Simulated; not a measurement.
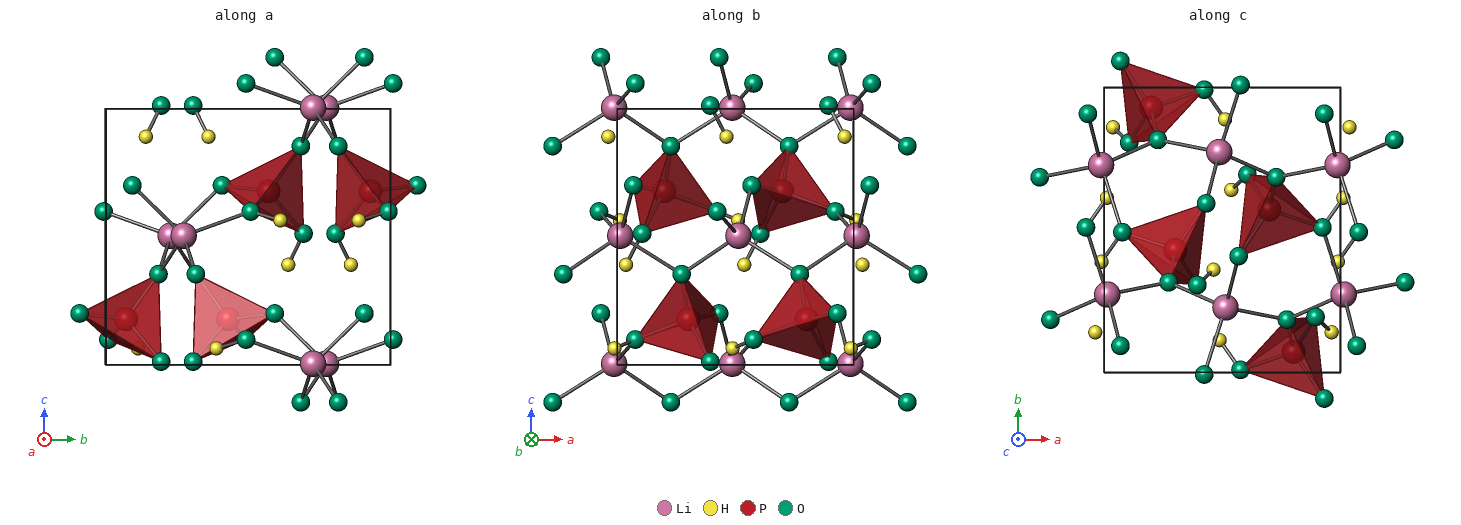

An orthographic polyhedral view of the structure, along the a axis, along the b axis and along the c axis. Atoms at the boundary of the conventional unit cell (the box) are drawn once for each face, edge or corner they touch. A few atoms beyond the faces are included.

The cell is given by a = 6.39 Å, b = 7.70 Å, c = 6.93 Å, α = 90.00°, β = 90.00°, γ = 90.00°.

Bonds are drawn for H–O up to 1.27 Å, Li–O up to 2.51 Å, O–P up to 2.01 Å (cut-off distances).

The composition is LiPH$_{2}$O$_{4}$.

**Describe the environment of the P atoms.**

Each P has four O in a distorted tetrahedral arrangement at about 1.5 to 1.6 Å.

**Describe the environment of the Li atoms.**

Each Li has four O in a distorted tetrahedral arrangement at about 2.0 Å.

**Is the bonded network molecular, chain-like, layered or three-dimensional?**

With all bonds counted the structure is a three-dimensional framework. Leaving out the bonds to Li, what remains is separate PH2O4 groups.

**How are the polyhedra built and linked?**

The polyhedra are PO4 tetrahedra; they share no atoms with one another.

Its origin is a structure listed in the Materials Project. Earlier steps of the study may have refined or changed the cell and positions. It was run through an electronic-structure code as a DFT input.

Run time: the run behind this (32 atoms in its input) needed 55 s of wall time on one thread of Arm Neoverse V1. Launch command: `dft run input.yaml --threads 1 --pin off --max-ram 2560MiB --backend cpu --events-out ev --progress --plain --runs-dir out`. The host was shared, and the program was a development build.
